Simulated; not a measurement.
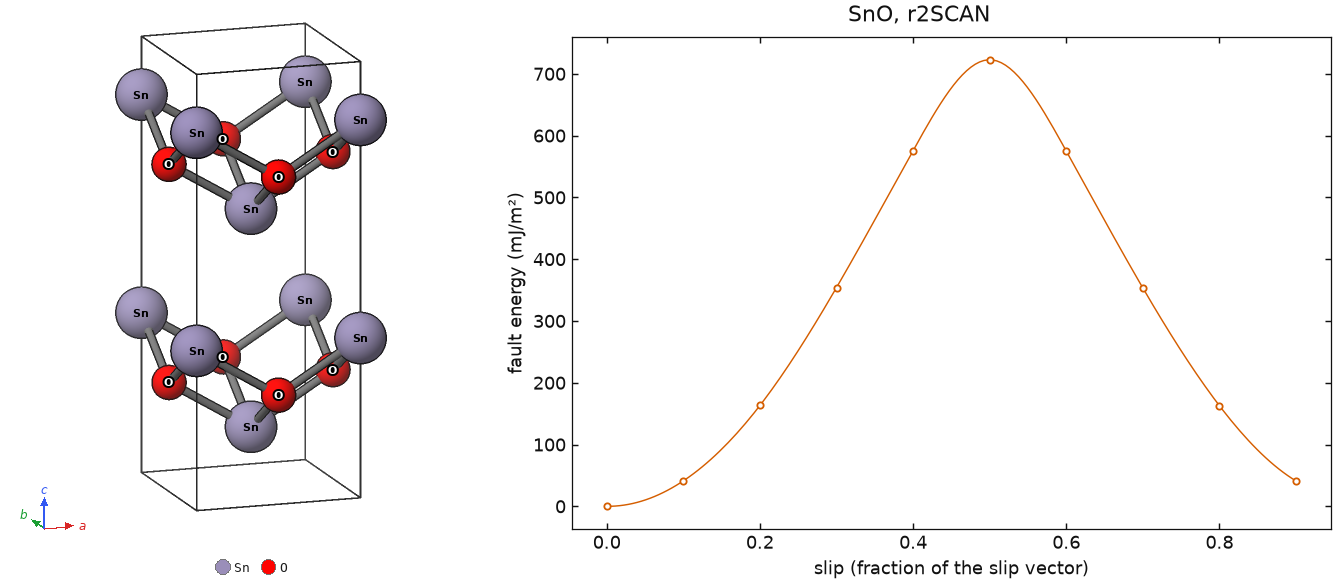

The plot gives the computed fault energy against slip for SnO, space group P4/nmm (No. 129). The cell is drawn beside the plot.

Starting cell:
```yaml
crystal:
  lattice:
    - [-2.69244, 2.69253, 0.00000]
    - [-2.69244, -2.69253, 0.00000]
    - [0.00000, 0.00000, 9.87555]
  atoms:
    - { symbol: Sn, position: [0.00007, 0.99993, 0.36617] }
    - { symbol: Sn, position: [0.99993, 0.00007, 0.86617] }
    - { symbol: Sn, position: [0.49993, 0.50007, 0.63383] }
    - { symbol: Sn, position: [0.50007, 0.49993, 0.13383] }
    - { symbol: O, position: [0.99990, 0.50010, 0.75000] }
    - { symbol: O, position: [0.00010, 0.49990, 0.25000] }
    - { symbol: O, position: [0.49990, 0.00010, 0.75000] }
    - { symbol: O, position: [0.50010, 0.99990, 0.25000] }
```

Computed with an electronic-structure code: rigid slide of a crystal across a plane by tilting cell vector c, one fault a cell, unrelaxed, by plane-wave density functional theory with PAW datasets, free energies less that of the undisturbed cell; scalar-relativistic. Level: r2SCAN, no spin polarisation.

wave cutoff 500 eV; k mesh 9×9×4; occupations Gaussian; smearing width 0.03 eV; k shift (0, 0, 0) (mesh steps); start relaxed; height of the cut 0 (fraction of cell vector c); slip vector (1, 0) (multiples of cell vectors a and b).

From this curve and the settings, what does the calculation give for the shear traction and gap on the k mesh at the same points?

The shear traction goes from 0.00 GPa at slip 0.0 to −2.15 GPa at 0.9, not monotonically, with a high of 5.66 GPa at 0.3 and a low of −5.66 GPa at 0.7. The gap on the k mesh stays open and runs from 0.500 eV at slip 0.0 to 0.489 eV at 0.9, with its largest value, 0.544 eV, at 0.4, with its least value, 0.105 eV, at 0.5.

| slip (fraction of the slip vector) | shear traction (GPa) | gap on the k mesh (eV) |
| --- | --- | --- |
| 0.0 | 0.00 | 0.500 |
| 0.1 | 2.16 | 0.481 |
| 0.2 | 4.20 | 0.480 |
| 0.3 | 5.66 | 0.521 |
| 0.4 | 5.60 | 0.544 |
| 0.5 | −0.03 | 0.105 |
| 0.6 | −5.61 | 0.544 |
| 0.7 | −5.66 | 0.525 |
| 0.8 | −4.20 | 0.485 |
| 0.9 | −2.15 | 0.489 |

Caveats: odd k mesh can miss points on the zone edge.

Time and hardware: 10 of the runs behind this (r2SCAN single point; inputs of 8 atoms) needed 12 to 27 s of wall time each (median 22 s), on 2 threads of AMD EPYC 9R45 (Zen 5). Launch command: `dft run input.yaml --threads 2 --pin off --max-ram 5120MiB --backend cpu --events-out ev --progress --plain --runs-dir out`. The hosts were shared, so the times are rough. The program was a development build.
